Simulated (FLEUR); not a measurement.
**A series of single points on InP**

System: InP (P6₃mc, 4 atoms in the cell).
Method: Kohn-Sham DFT of a periodic cell, PBEsol, all-electron, no spin polarisation (FLEUR MaX-R8.1 (later development tree)).

The 7 runs differ only in the geometry, by an even scaling of the cell at fixed fractional positions. The structure derives from a Materials Project entry.

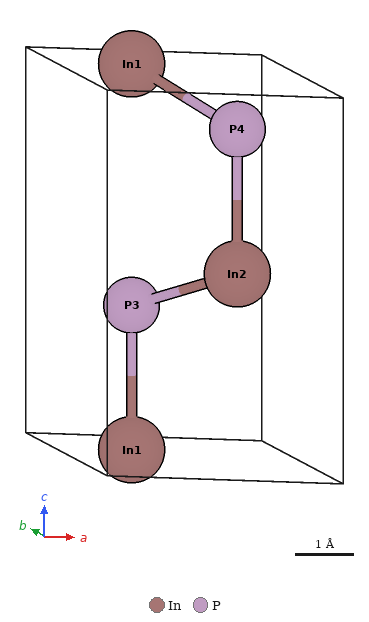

Figure 1. The structure of run 4 (ball-and-stick view of the cell of the calculation, seen slightly off an axis; atoms are numbered from 1 in the order of the input). An atom can appear more than once, as a periodic image.

## Input of run 4
```
<?xml version="1.0" encoding="UTF-8" standalone="no"?>
<fleurInput fleurInputVersion="0.39">
   <comment>
      InP                                                                                                 
   </comment>
   <calculationSetup>
      <cutoffs Kmax="4.97" Gmax="15.4" GmaxXC="15.4" numbands="0"/>
      <scfLoop itmax="60" minDistance="0.00001" maxIterBroyd="15" imix="Anderson" alpha="0.05" precondParam="0.0" spinf="2.0" sdNocoIR="T"/>
      <coreElectrons ctail="T" frcor="F" kcrel="0" coretail_lmax="0"/>
      <xcFunctional name="PBEs" relativisticCorrections="F"/>
      <magnetism jspins="1"/>
      <soc l_soc="F" theta="0.0" phi="0.0" spav="F"/>
      <expertModes spex="0" secvar="F"/>
      <geometryOptimization l_f="F" forcealpha="1.0" forcemix="BFGS" epsdisp="0.00001" epsforce="0.00001"/>
      <ldaU l_linMix="F" mixParam="0.05" spinf="1.0"/>
   </calculationSetup>
   <cell>
      <bzIntegration valenceElectrons="64.0" mode="hist" fermiSmearingEnergy="0.00183747">
         <kPointListSelection listName="default-1"/>
         <!-- k-points included here -->
         <xi:include xmlns:xi="http://www.w3.org/2001/XInclude" href="kpts.xml"> </xi:include>
      </bzIntegration>
      <!-- symmetry operations included here -->
      <xi:include xmlns:xi="http://www.w3.org/2001/XInclude" href="sym.xml"> </xi:include>
      <bulkLattice scale="1.0">
         <bravaisMatrix>
            <row-1>    7.8765875917645829     0.0000000000000000     0.0000000000000000</row-1>
            <row-2>   -3.9382937957878053     6.8213249495213866     0.0000000000000000</row-2>
            <row-3>    0.0000000000000000     0.0000000000000000    12.9257079272835824</row-3>
         </bravaisMatrix>
      </bulkLattice>
   </cell>
   <atomSpecies>
      <species name="Indium (In)" element="In" atomicNumber="49">
         <mtSphere radius="2.37" gridPoints="807" logIncrement="0.016"/>
         <atomicCutoffs lmax="10" lnonsphr="10"/>
         <electronConfig flipSpins="F">
            <coreConfig>(1s1/2) (2s1/2) (2p1/2) (2p3/2) (3s1/2) (3p1/2) (3p3/2) (3d3/2) (3d5/2)</coreConfig>
            <valenceConfig>(4s1/2) (4p1/2) (4p3/2) (5s1/2) (4d3/2) (4d5/2) (5p1/2) (5p3/2)</valenceConfig>
            <stateOccupation state="(5p1/2)" spinUp="0.166667" spinDown="0.166667"/>
            <stateOccupation state="(5p3/2)" spinUp="0.333333" spinDown="0.333333"/>
         </electronConfig>
         <energyParameters s="5" p="5" d="4" f="4"/>
         <lo type="SCLO" l="0" n="4" eDeriv="0"/>
         <lo type="SCLO" l="1" n="4" eDeriv="0"/>
         <lo type="SCLO" l="1" n="4" eDeriv="1"/>
         <lo type="SCLO" l="2" n="4" eDeriv="2"/>
         <lo type="SCLO" l="3" n="4" eDeriv="2"/>
      </species>
      <species name="Phosphorous (P)" element="P" atomicNumber="15">
         <mtSphere radius="1.97" gridPoints="671" logIncrement="0.017"/>
         <atomicCutoffs lmax="8" lnonsphr="8"/>
         <electronConfig flipSpins="F">
            <coreConfig>(1s1/2) (2s1/2)</coreConfig>
            <valenceConfig>(2p1/2) (2p3/2) (3s1/2) (3p1/2) (3p3/2)</valenceConfig>
            <stateOccupation state="(3p1/2)" spinUp="0.500000" spinDown="0.500000"/>
            <stateOccupation state="(3p3/2)" spinUp="1.000000" spinDown="1.000000"/>
         </electronConfig>
         <energyParameters s="3" p="3" d="3" f="4"/>
         <lo type="SCLO" l="1" n="2" eDeriv="0"/>
         <lo type="SCLO" l="0" n="3" eDeriv="2"/>
         <lo type="SCLO" l="2" n="3" eDeriv="2"/>
         <lo type="SCLO" l="3" n="4" eDeriv="2"/>
      </species>
   </atomSpecies>
   <atomGroups>
      <atomGroup species="Indium (In)">
         <relPos label="                   1">1.000/3.000 -1.000/3.000 .0001962500</relPos>
         <relPos label="                   2">-1.000/3.000 1.000/3.000 -.4998037500</relPos>
         <force calculate="T" relaxXYZ="TTT"/>
      </atomGroup>
      <atomGroup species="Phosphorous (P)">
         <relPos label="                   3">1.000/3.000 -1.000/3.000 .3748047500</relPos>
         <relPos label="                   4">-1.000/3.000 1.000/3.000 -.1251952500</relPos>
         <force calculate="T" relaxXYZ="TTT"/>
      </atomGroup>
   </atomGroups>
   <output dos="F" band="F" slice="F">
      <checks vchk="F" cdinf="F"/>
      <bandDOS minEnergy="-.5*Htr" maxEnergy="0.5*Htr" sigma="0.015" storeEVData="T"/>
      <vacuumDOS vacdos="F" integ="F" star="F" nstars="0" locx1="0.0" locy1="0.0" locx2="0.0" locy2="0.0" nstm="0" tworkf="0.0"/>
      <unfoldingBand unfoldBand="F" supercellX="1" supercellY="1" supercellZ="1"/>
      <plotting iplot="0" polar="F">
         <plot TwoD="T" vec1="  1.0  0.0  0.0" vec2="  0.0  1.0  0.0" vec3="  0.0  0.0  1.0" zero="  0.0  0.0  0.0" file="plot"/>
      </plotting>
      <chargeDensitySlicing numkpt="0" minEigenval="0.0" maxEigenval="0.0" nnne="0" pallst="F"/>
      <specialOutput eonly="F"/>
      <moessbauerParams electricFieldGradient="T" isomerShift="T" coreHyperfine="T" valenceHyperfine="T"/>
      <magneticCircularDichroism mcd="F" energyLo="-10.0" energyUp="0.0"/>
   </output>
  <!-- We include the file relax.xml here to enable relaxations (see documentation) -->
  <xi:include xmlns:xi="http://www.w3.org/2001/XInclude" href="relax.xml"> <xi:fallback/> </xi:include>
</fleurInput>
```

Command:
```bash
inpgen -f crystal.txt -profile fastHighL; mpirun -n 4 fleur_MPI -pe_per_kpt 1
```

Run 3 has the same physical settings and fractional positions; its lattice vectors (Å) are:
```
   4.140136    0.000000    0.000000
  -2.070068    3.585463    0.000000
   0.000000    0.000000    6.794083
```

## Results, with one run withheld

| run | volume per atom (Å³) | free energy per atom, from the lowest run given (meV) | gap on the mesh (eV) |
| --- | --- | --- | --- |
| 1 | 24.184 | 11.83 | 0.90 |
| 2 | 24.699 | 3.02 | 0.78 |
| 3 | 25.213 | ? | ? |
| 4 | 25.728 | 0.00 | 0.56 |
| 5 | 26.242 | 4.76 | 0.45 |
| 6 | 26.757 | 13.10 | 0.34 |
| 7 | 27.272 | 24.61 | 0.24 |

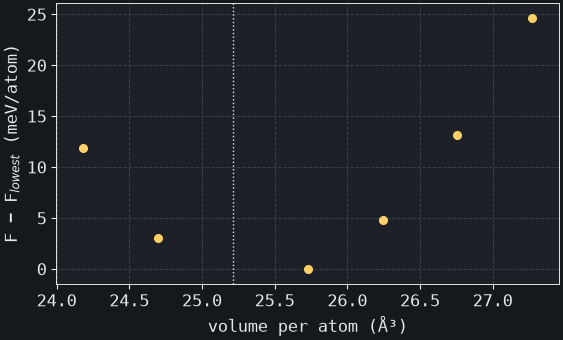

Figure 2. Free energy per atom of the runs given; the dotted line marks run 3.

Fit the runs given and predict run 3.

A cubic polynomial in V^(−2/3) (the Birch–Murnaghan form), fitted to the 6 runs given, misses them by at most 0.01 meV per atom. With x = V^(−2/3) − 0.11460 Å⁻², it reads F = 0.29272 − 2101.5 x + 8.7453e+05 x² + 2.7267e+06 x³ (meV per atom). At run 3 it gives −0.74 meV per atom, and the run itself gives −0.74. The fit has its minimum at 25.379 Å³ per atom, where V d²F/dV² gives 66.5 GPa. Cell shape and fractional positions are held, so this is the stiffness under even scaling; the relaxed bulk modulus wasn't computed. The gap on the mesh goes, without turning, from 0.90 eV in run 1 to 0.24 eV in run 7; run 3 has 0.67 eV. These are gaps of this functional on this mesh, which can miss the band edges; they aren't the measured gap.

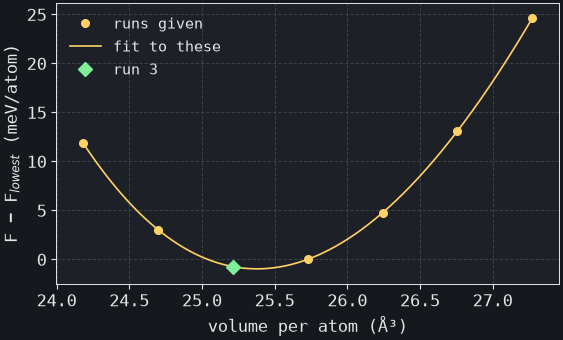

Figure 3. The fit and the withheld run.

## Output (run 3)
```
Welcome to FLEUR        (www.flapw.de)
      MaX-Release 8.1          (www.max-centre.eu)

 ========== k-point set info ==========
 Selected k-point list: default-1
 k-point list type: mesh
 7 x 7 x 4
 Number of k points: 24

 ------------Calculation Setup---------------------------
 Number of MPI-tasks      :            4
 Number of PE/node        :            4
 Number of OMP-threads    :            1
 Using exactly            1  PE per kpt
 Using exactly            1  PE per kpt
 k-points in parallel     :            4
 pe's per k-point         :            1
 No of k-point loops      :            6
 Using exactly            1  PE per kpt
 Using exactly            1  PE per kpt
 Eigenvalue solver        :       lapack
 Number of basis functions:         1576
 Approximate size of matrices (H+S) per k-point:         0.074 GB
 --------------------------------------------------------

 Iteration:     1   Distance:       7.37194069 me/bohr^3

 Iteration:     2   Distance:       6.70524498 me/bohr^3

 Iteration:     3   Distance:       3.34065968 me/bohr^3

 Iteration:     4   Distance:       0.93530349 me/bohr^3

 Iteration:     5   Distance:       0.68206987 me/bohr^3

 Iteration:     6   Distance:       0.19969781 me/bohr^3

 Iteration:     7   Distance:       0.10861583 me/bohr^3

 Iteration:     8   Distance:       0.02282515 me/bohr^3

 Iteration:     9   Distance:       0.00215420 me/bohr^3

 Iteration:    10   Distance:       0.00163702 me/bohr^3

 Iteration:    11   Distance:       0.00051988 me/bohr^3

 Iteration:    12   Distance:       0.00009649 me/bohr^3

 Iteration:    13   Distance:       0.00008504 me/bohr^3

 Iteration:    14   Distance:       0.00002102 me/bohr^3

 Iteration:    15   Distance:       0.00000639 me/bohr^3

 ********************************************************************
 Run finished successfully
 Stop message:
   all done
 ********************************************************************
```

Wall times with 4 atoms in the input: PBEsol equation of state (6 runs), 2.2 to 3.1 min each; PBEsol single point, 2.8 min. They ran on 4 MPI ranks of AMD EPYC 9R45 (Zen 5). This isn't a like-for-like benchmark. The hosts were shared, so the times are rough.
